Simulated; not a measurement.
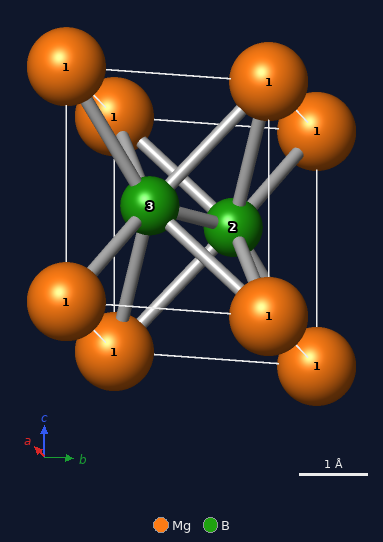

*The input geometry (ball-and-stick view of the cell of the calculation, seen at an oblique angle; atoms are numbered from 1 in the order of the input).*

Near neighbours in the crystal (not all of them lie inside the picture): Mg has 12 B at 2.55 Å; B has 3 B at 1.81 Å and 6 Mg at 2.55 Å.

# MgB2: geometry relaxation

System: MgB2 (3 atoms in the cell).
Method: DFT, PBE, plane waves, PAW, no spin polarisation.

The structure derives from an entry of the Crystallography Open Database. Figures and captions count atoms from 1; the log counts them from 0 in places.

## Input file
```yaml
crystal:
  lattice:
    - [3.1344787417, 0.0, 0.0]
    - [-1.5672393709, 2.7145382179, 0.0]
    - [0.0, 0.0, 3.5918985587]
  atoms:
    - { symbol: Mg, position: [0.0, 0.0, 0.0] }
    - { symbol: B, position: [0.3333333333, 0.6666666667, 0.5] }
    - { symbol: B, position: [0.6666666667, 0.3333333333, 0.5] }
basis:
  ecutwfc: 420
kpoints:
  mp_grid: { grid: [6, 6, 6] }
hamiltonian:
  xc: pbe
scf:
  occupations: { method: fermi_dirac, width: 0.15 }
output:
  forces: true
  stress: true
  eigenvalues: true
  write_density: true
  write_potential: true
  elf: true
  volumetric_format: npy
relax:
  adjacent_minimum: "off"
  f_tol: 0.01
  max_steps: 30
  cell: { stress_tol: 0.1, fix: [volume] }
```

Machine: 1 thread of AMD EPYC (Zen 3), 64 GiB of memory available, shared host.

Command:
```bash
dft run input.yaml --threads 1 --pin off --max-ram 2560MiB --backend cpu --events-out ev --progress --plain --runs-dir out
```

## What the program printed
```
Engine: dft, x86_64-unknown-linux-gnu
Pseudopotentials: kind: paw
Pseudopotential: Mg, paw, valence charge 10, recommended cutoff 420 eV (normal), Mg.paw
Pseudopotential: B, paw, valence charge 3, recommended cutoff 420 eV (normal), B.paw
Functional definition: PBE
  parameter kappa = 0.804
  parameter beta = 0.06672455060314922
  exchange = pbe_x(kappa = kappa, mu = beta*pi^2/3)
  correlation = pbe_c(beta = beta)
Crystal: 3 atoms, lattice volume = 30.562 Å³
Basis set: ecut = 420 eV, 565 PW (Γ), exchange–correlation on 48×48×50 points (8 copies of the dense FFT grid, shifted against one another)
Bands: 12, of which v1, the nominal top of the filled ones, is band 8 counted from 1 (7 counted from 0)
Symmetry: 24 space group operations
Space group: P6/mmm (ITA 191), of the structure as read, at distance tolerance 3.1e-5 Å
k-points: 28 of 216
Non-local potential: Mg, projectors of the file, l = 0: 3, l = 1: 2, l = 2: 1
Non-local potential: B, projectors of the file, l = 0: 2, l = 1: 2, l = 2: 1
PAW form: soft (Blöchl's): semilocal exchange-correlation on the pseudo side does not see the compensation charge
PAW one-centre angular grid: Mg, 110 points (default); XC on 64 Gauss nodes
PAW one-centre angular grid: B, 110 points (default); XC on 64 Gauss nodes
Initial density: superposition of atomic densities (neutral atoms: chi_scale 0, normalization atom), corrected by the library's trained network
Initial wavefunctions: pseudopotential atomic-orbital guess
Functional: x = pbe(κ = 0.804, μ = 0.2195149727645171), c = pbe(β = 0.06672455060314922)
SCF iter   1: F=—  HF=-2236.008066 eV  |F-HF|=—  |Δ(HF+E_count)|=         —  Δρ=1.55e-3  dr2=4.90e-4  ethr=1.77e-3  ⟨swp⟩=5.0  Hψ=1767  notcnv=0
preconditioner: auto → none  [metal: Δε(μ)=0.290 eV  Ē_g=10.759 eV  σ=0.150 eV  W_gap=0.41  n_scr=8 (ndim 8)  ℏωp=19.0 eV  f_vac=0.000  D(μ)=0.63/eV (n_scr^D=2)  sad-step TF]
SCF iter   2: F=—  HF=-2236.008686 eV  |F-HF|=—  |Δ(HF+E_count)|=   6.21e-4  Δρ=9.23e-4  dr2=1.83e-4  ethr=3.06e-6  ⟨swp⟩=2.1  Hψ=707  notcnv=0
SCF iter   3: F=—  HF=-2236.008704 eV  |F-HF|=—  |Δ(HF+E_count)|=   1.72e-5  Δρ=1.62e-4  dr2=5.94e-6  ethr=1.14e-6  ⟨swp⟩=2.2  Hψ=434  notcnv=0
SCF iter   4: F=—  HF=-2236.008708 eV  |F-HF|=—  |Δ(HF+E_count)|=   4.39e-6  Δρ=4.68e-5  dr2=2.20e-7  ethr=3.71e-8  ⟨swp⟩=2.2  Hψ=552  notcnv=0
iter 5 did not close the SCF: its close was put off for the readings that it lacked (scf_convergence_deferred on its scf_iter line)
SCF iter   5: F=-2236.008708 eV  HF=-2236.008708 eV  |F-HF|=2.50e-8  |Δ(HF+E_count)|=   2.27e-8  Δρ=1.08e-5  dr2=1.58e-8  ethr=1.37e-9  ⟨swp⟩=2.0  Hψ=528  notcnv=0
SCF iter   6: F=-2236.008708 eV  HF=-2236.008708 eV  |F-HF|=4.04e-9  |Δ(HF+E_count)|=   1.26e-8  Δρ=3.36e-6  dr2=4.20e-9  ethr=9.89e-11  ⟨swp⟩=4.9  Hψ=1735  notcnv=0
SCF 1 converged in 6 iterations: F = -2236.008708 eV  dr2 = 4.20e-9
  greatest PAW one-centre occupation: 1.000 electrons in one spin orbital (limit 2), on the Mg atom at site 0 (counted from 0), in its partial waves of l = 0
relax step   1: F+E_penalty+E_count = -2236.00870804 eV  Δ(F+E_penalty+E_count) = +0.000e0 eV  max|allowed force component| = 2.591e-16 eV/Å  Δτ_max = 0.0000 Å  P = -7.733 GPa  Ω = 30.562 Å³  fix = [volume]  reactions: volume -7.733 GPa  (6 SCF iters, dr2 threshold 1.00e-7 eV, accepted)
Initial density: handed on by an earlier stage of this run
Initial wavefunctions: those handed on with the density
iter 1 solved again at ethr=3.80e-7 eV; its pass at ethr=3.10e-3 eV (dr2=6.08e-5 eV) is discarded
SCF iter   1: F=—  HF=-2236.009460 eV  |F-HF|=—  |Δ(HF+E_count)|=         —  Δρ=4.29e-4  dr2=7.36e-5  ethr=3.80e-7  ⟨swp⟩=2.0  Hψ=2151  notcnv=0
preconditioner: auto → none  [metal: Δε(μ)=0.224 eV  Ē_g=10.755 eV  σ=0.150 eV  W_gap=0.32  n_scr=8 (ndim 8)  ℏωp=19.0 eV  f_vac=0.000  D(μ)=0.66/eV (n_scr^D=2)]
SCF iter   2: F=—  HF=-2236.009452 eV  |F-HF|=—  |Δ(HF+E_count)|=   8.55e-6  Δρ=1.27e-4  dr2=1.94e-6  ethr=3.80e-7  ⟨swp⟩=2.1  Hψ=433  notcnv=0
SCF iter   3: F=—  HF=-2236.009453 eV  |F-HF|=—  |Δ(HF+E_count)|=   1.18e-6  Δρ=6.80e-5  dr2=4.37e-7  ethr=1.87e-9  ⟨swp⟩=8.8  Hψ=2276  notcnv=0
SCF iter   4: F=-2236.009454 eV  HF=-2236.009454 eV  |F-HF|=8.69e-8  |Δ(HF+E_count)|=   5.06e-7  Δρ=2.92e-5  dr2=8.43e-8  ethr=1.87e-9  ⟨swp⟩=8.1  Hψ=2065  notcnv=0
SCF 2 converged in 4 iterations: F = -2236.009454 eV  dr2 = 8.43e-8
relax step   2: F+E_penalty+E_count = -2236.00945364 eV  Δ(F+E_penalty+E_count) = -7.456e-4 eV  max|allowed force component| = 2.914e-16 eV/Å  Δτ_max = 0.0000 Å  P = -7.463 GPa  Ω = 30.562 Å³  energy of the carried Pulay correction = +1.645e-5 eV  fix = [volume]  reactions: volume -7.463 GPa  (4 SCF iters, dr2 threshold 3.00e-7 eV, accepted)
Initial wavefunctions: pseudopotential atomic-orbital guess (no wavefunctions were taken with the density)
iter 1 solved again at ethr=1.88e-8 eV; its pass at ethr=3.10e-3 eV (dr2=3.01e-6 eV) is discarded
SCF iter   1: F=—  HF=-2236.009475 eV  |F-HF|=—  |Δ(HF+E_count)|=         —  Δρ=3.40e-5  dr2=9.64e-8  ethr=1.88e-8  ⟨swp⟩=3.8  Hψ=2792  notcnv=0
preconditioner: auto → none  [metal: Δε(μ)=0.220 eV  Ē_g=10.753 eV  σ=0.150 eV  W_gap=0.31  n_scr=8 (ndim 8)  ℏωp=19.0 eV  f_vac=0.000  D(μ)=0.66/eV (n_scr^D=2)]
SCF iter   2: F=—  HF=-2236.009485 eV  |F-HF|=—  |Δ(HF+E_count)|=   1.01e-5  Δρ=1.75e-5  dr2=2.46e-8  ethr=6.02e-10  ⟨swp⟩=2.1  Hψ=470  notcnv=0
SCF iter   3: F=—  HF=-2236.009485 eV  |F-HF|=—  |Δ(HF+E_count)|=   4.91e-8  Δρ=1.41e-6  dr2=8.69e-10  ethr=1.54e-10  ⟨swp⟩=2.2  Hψ=471  notcnv=0
SCF iter   4: F=-2236.009485 eV  HF=-2236.009485 eV  |F-HF|=1.82e-12  |Δ(HF+E_count)|=  1.91e-10  Δρ=3.43e-7  dr2=2.71e-11  ethr=1.00e-12  ⟨swp⟩=6.7  Hψ=1699  notcnv=0
SCF 3 converged in 4 iterations: F = -2236.009485 eV  dr2 = 2.71e-11
relax step   3: F+E_penalty+E_count = -2236.00948488 eV  Δ(F+E_penalty+E_count) = -3.125e-5 eV  max|allowed force component| = 2.914e-16 eV/Å  Δτ_max = 0.0000 Å  P = -7.461 GPa  Ω = 30.562 Å³  fix = [volume]  reactions: volume -7.461 GPa  stress off target by 2.44e-2 GPa on what of the cell is left free  SCF on the basis re-selected at this cell (its energy is not comparable with the rows above)  (4 SCF iters)
```

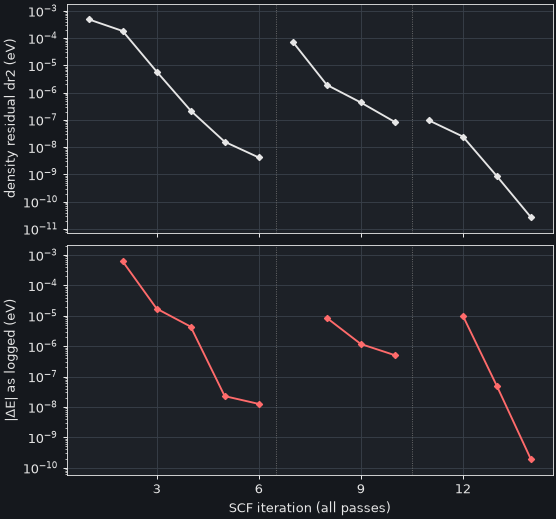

*Convergence of the self-consistent field: density residual dr2 and size of the energy change against the SCF iteration. The dotted lines part the SCF passes of the relaxation: geometry steps, rejected trials and re-solves on a re-selected basis.*

The passes take 6, 4 and 4 iterations.

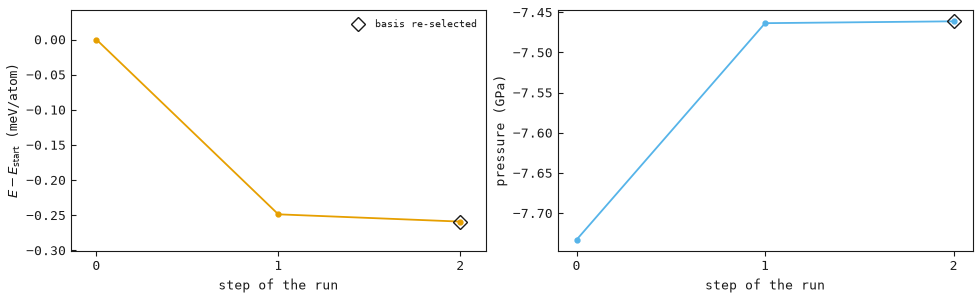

*Progress of the relaxation, step by step (the first geometry is step 0 here and step 1 in the log).*

After 1 geometry step the energy has fallen by 0.2 meV per atom. All forces vanish by symmetry, so only the cell relaxes. Pressure: −7.73 GPa at the start and −7.46 GPa at the end. No atom moves by more than 0.005 Å relative to the cell. Among the contacts that change: B2–B3 1.810 → 1.806 Å. The space group stays P6/mmm (No. 191). A last SCF at the same geometry on a re-selected plane-wave basis shifts the energy by next to nothing (0.0 meV per atom). (Atoms are counted from 1 in the order of the input.)

```
basis re-selected at this cell: Δ(F+E_penalty+E_count) = -3.125e-5 eV, ΔP = +0.002 GPa vs the last step (what re-selecting the basis moved, of the pressure what is left beyond the Pulay correction that the steps carried, after the strain that the cell walked since its last selection, with what the two solves' SCF thresholds leave and, on support functions, any second-order correction that the steps lacked; it is no measure of the basis error at this ecutwfc). This SCF's stress stands 2.44e-2 GPa from its target on what of the cell is left free (relax.cell.stress_tol is 1.00e-1 GPa) and its largest allowed force component is 2.91e-16 eV/Å (relax.f_tol is 1.00e-2 eV/Å): within both
SCF converged after 4 iterations
Free energy (F): -2236.009485 eV
Harris-Foulkes:  -2236.009485 eV  (|F-HF|=1.82e-12)
Internal energy: -2235.958759 eV  (E = F + TS)
E sigma→0 (E₀):  -2235.984122 eV
Entropy (-TS):   -0.050726 eV (-16.909 meV/atom)
Fermi energy:    8.710860 eV
--- Per-component energies (eV) ---
  E_band       = -302.708494
  E_kinetic    = 171.160341
  E_local      = -1544.244274  (includes V_loc(G=0)·N_el)
  E_nonlocal   = 117.874096
  E_hartree    = 549.341938
  E_xc         = -93.173823
  E_vxc        = -113.631958  (∫ρ·V_xc dr)
  E_paw        = -449.118158  (= ΣΔE_a)
  E_vpaw       = -32.550590  (= ΣTr[D̂ρ^β])
  E_aug_tail   = -0.000011  (compensation charges beyond the density's cutoff)
  E_ewald      = -987.798867
  E_smearing   = -0.050726  (= −TS)
  E_closure    = 0.000000  (closes the sum)
  Σ components = -2236.009485   (vs F -2236.009485, Δ=0.00e0)
--- Forces (eV/Å), atoms counted from 1 ---
  atom   1  Mg     0.00000000     0.00000000     0.00000000
  atom   2  B     -0.00000000    -0.00000000    -0.00000000
  atom   3  B      0.00000000     0.00000000     0.00000000
  max |Σ_I F_I| component: 3.70e-17 eV/Å
--- Stress (GPa, compression-positive) ---
       -7.449010       0.000000       0.000000
        0.000000      -7.449010       0.000000
        0.000000       0.000000      -7.485546
  P = ⅓ Tr σ = -7.4612 GPa (-74.612 kbar)
--- Band table (eV; the first three rows and the last of 28) ---
  k-point 0: bands = ["-66.6636", "-33.4149", "-33.4149", "-33.3947", "-3.4296", "5.7592", "9.0614", "9.0614", "10.0395", "14.8718", "14.8718", "16.3564"]
  k-point 1: bands = ["-66.6636", "-33.4148", "-33.4148", "-33.3960", "-3.2089", "4.3089", "9.1400", "9.1400", "12.0254", "14.9496", "14.9496", "16.3715"]
  k-point 2: bands = ["-66.6635", "-33.4146", "-33.4146", "-33.3986", "-2.6450", "2.3722", "9.3065", "9.3065", "15.1187", "15.1187", "15.5161", "16.4055"]
  k-point 27: bands = ["-66.6604", "-33.4373", "-33.4373", "-33.3941", "2.3980", "2.3980", "3.7102", "6.7872", "6.7872", "11.9814", "19.9461", "20.1158"]
--- Relaxed structure (2 steps of the walk, 2 accepted, 1 SCFs on fresh bases) ---
  F+E_penalty+E_count = -2236.00948488 eV   max|allowed force component| = 2.914e-16 eV/Å   (the final SCF, on the basis selected at the relaxed cell)
  cell:  # Å, volume = 30.5623 Å³
    - [3.1273650737275864, 2.8801922584874736e-11, 1.1854839326054237e-45]
    - [-1.5636825368887366, 2.7083776007418834, 1.1147652006123037e-34]
    - [0.0, 1.4750661791977818e-34, 3.6082577835008642]
  atoms:
    - { symbol: Mg, position: [-1.5624883887096094e-35, -3.9415951969784984e-36, -1.608611746708759e-86] }
    - { symbol: B, position: [0.3333333333333333, 0.6666666666666666, 0.5] }
    - { symbol: B, position: [0.6666666666666667, 0.3333333333333333, 0.5] }
```

## Trajectory as extended XYZ (Å, eV, eV/Å), 3 frames, from step=1 to step=3
```
3
Lattice="3.1345 0.0000 0.0000 -1.5672 2.7145 0.0000 0.0000 0.0000 3.5919" Properties=species:S:1:pos:R:3:forces:R:3 step=1 energy=-2236.00871 pressure_GPa=-7.73
Mg    0.0000    0.0000    0.0000    0.0000   0.0000   0.0000
B     0.0000    1.8097    1.7959    0.0000   0.0000   0.0000
B     1.5672    0.9048    1.7959    0.0000   0.0000   0.0000
3
Lattice="3.1274 0.0000 0.0000 -1.5637 2.7084 0.0000 0.0000 0.0000 3.6083" Properties=species:S:1:pos:R:3:forces:R:3 step=2 energy=-2236.00945 pressure_GPa=-7.46
Mg    0.0000    0.0000    0.0000    0.0000   0.0000   0.0000
B     0.0000    1.8056    1.8041    0.0000   0.0000   0.0000
B     1.5637    0.9028    1.8041    0.0000   0.0000   0.0000
3
Lattice="3.1274 0.0000 0.0000 -1.5637 2.7084 0.0000 0.0000 0.0000 3.6083" Properties=species:S:1:pos:R:3:forces:R:3 step=3 energy=-2236.00949 pressure_GPa=-7.46
Mg    0.0000    0.0000    0.0000    0.0000   0.0000   0.0000
B     0.0000    1.8056    1.8041    0.0000   0.0000   0.0000
B     1.5637    0.9028    1.8041    0.0000   0.0000   0.0000
```

## Summary

```csv
quantity,value
outcome,converged
space group (tolerance 0.01 Å),P6/mmm (191)
electrons treated,16
free energy,−2236.0095 eV
Fermi energy,8.711 eV
gap on the k-point mesh,none (metallic)
pressure,−7.46 GPa
final volume,30.56 Å³
largest force (length of the vector) at the end,under 0.001 eV/Å
final cell,"a = 3.127 Å, b = 3.127 Å, c = 3.608 Å, α = 90.00°, β = 90.00°, γ = 120.00°"
wall time,4.1 s
peak memory,0.33 GiB
```

## Remarks

Settings noted for this run: volume x 1.06, shape and atoms relaxed. These settings are looser than, or depart from, a standard set-up, so the numbers are not reference values for this system. Results are sensitive to the k-point mesh.
